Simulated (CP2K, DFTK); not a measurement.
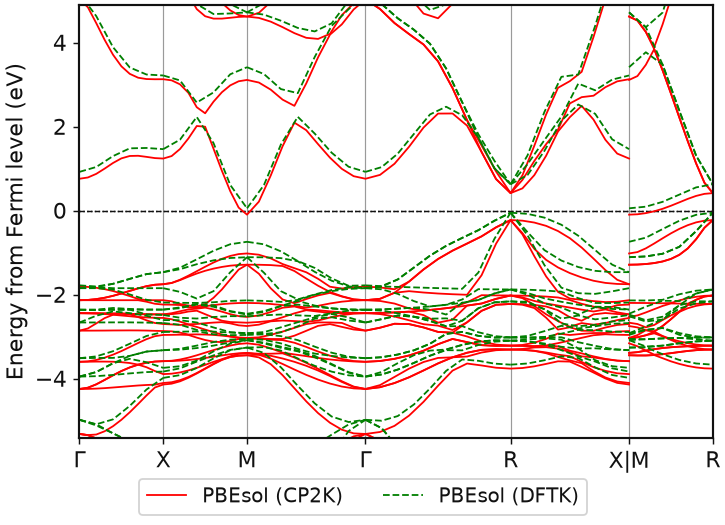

Band structures of Cu$_{3}$N, space group Pm-3m, 4 atoms in the cell (cubic a = 3.807 Å), by two programs with one functional on the same cell. Each is counted from its own Fermi level.

How do the runs compare?

PBEsol (CP2K) gives a gap of 0.13 eV along the path and PBEsol (DFTK) gives a gap of 0.10 eV along the path.

Settings. PBEsol (CP2K): POTENTIAL_UZH Cu GTH-PBE-q11, N GTH-PBE-q5; TZVP-MOLOPT-PBE-GTH basis, no spin polarisation, no spin-orbit coupling, 7×7×7 k mesh, Fermi-Dirac smearing of 0.05 eV (CP2K). PBEsol (DFTK): PseudoDojo 0.4 stringent (PBEsol), no spin polarisation, no spin-orbit coupling, 4×4×4 k mesh, 1415 eV cutoff, Fermi-Dirac smearing of 0.05 eV (DFTK 0.8.2).

LDA, GGA and most meta-GGA functionals understate gaps. PBEsol (CP2K): the potentials were made for another functional. PBEsol (CP2K): the basis of atomic orbitals isn't converged, which shifts gaps and empty levels.

Wall times with 4 atoms in the input: PBEsol band structure in CP2K, 59 s on 4 MPI ranks of Arm Neoverse V2. The hosts were shared with other jobs.
